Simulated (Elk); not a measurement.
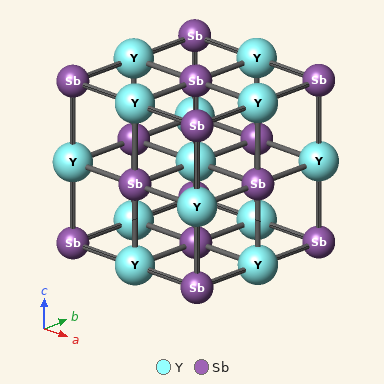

Shown here is a ball-and-stick view of the crystal, taken from a general direction. The edges of the conventional unit cell are marked. Cell: a = 6.148 Å, b = 6.148 Å, c = 6.148 Å, α = 90.00°, β = 90.00°, γ = 90.00°.

What is this?

- The material is YSb.
- It takes space group Fm-3m (No. 225) on a face-centred cubic lattice.
- Structure type: rock salt (NaCl type).
- It has 8 atoms to the cell (4 Y, 4 Sb).
- About every Y there are six Sb in an octahedral arrangement at about 3.1 Å. The Sb atoms are each bonded to six Y in an octahedral arrangement at about 3.1 Å.
- The bonds build a three-dimensional framework.

The cell started as a structure as deposited in the Crystallography Open Database. The cell was then strained or its atoms displaced on purpose. An electronic-structure calculation with Elk was run on it.

Timing: the Elk run behind this (2 atoms in its input) took 18 s on one thread of Arm Neoverse V2. Launch command: `OMP_NUM_THREADS=1 elk`. The host was shared with other jobs, which can slow a run.
